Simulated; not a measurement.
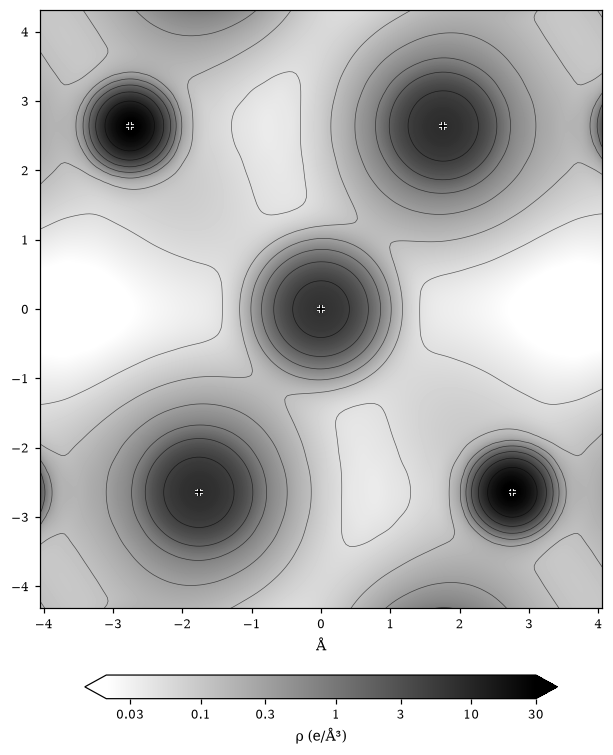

The valence charge density (pseudo) on a plane through atoms (crosses mark nuclei in the plane).

The calculation used DFT, HSE06, plane waves, PAW.

Candidates:
A. CaMg₂Bi₂, a = 4.58 Å, b = 4.58 Å, c = 7.42 Å, α = 90.00°, β = 90.00°, γ = 120.00°. Space group P-3m1; a cell that goes back to a database of computed crystals (as listed there, or changed since), not necessarily the ambient phase; started from the database structure prototype, which need not be the ambient phase; changed on purpose from its base cell (hydrostatic strain -3.7%); computed pressure about 5 GPa in this cell.
B. BN, a = 2.50 Å, b = 6.59 Å, c = 4.33 Å, α = 90.00°, β = 90.00°, γ = 90.00°. Space group Fmm2; a cell that goes back to a database of computed crystals (as listed there, or changed since), not necessarily the ambient phase; started from the database structure prototype, which need not be the ambient phase.
C. NaF, a = 3.87 Å, b = 3.87 Å, c = 4.55 Å, α = 90.00°, β = 90.00°, γ = 120.00°. Space group P6₃/mmc; started from the wurtzite prototype, which need not be the ambient phase.

Q: Which candidate gave the map?

A: Candidate A: CaMg₂Bi₂ on the (110) plane of the conventional cell, which holds Ca, Mg and Bi. Ca–Bi (3.18 Å): ρ is about 0.17 e/Å³ halfway, with its minimum of 0.14 e/Å³ about 1.3 Å from Ca.

Timing: 3 timed runs behind this (HSE06 single point; inputs of 2 to 5 atoms) needed 11 to 75 s of wall time each, on 4 threads of Arm Neoverse N1 or Arm Neoverse V2. Launch command: `dft run input.yaml --threads 4 --pin off --max-ram 4608MiB --backend cpu --events-out ev --progress --plain --runs-dir out`. The hosts were shared, and the program was a development build.
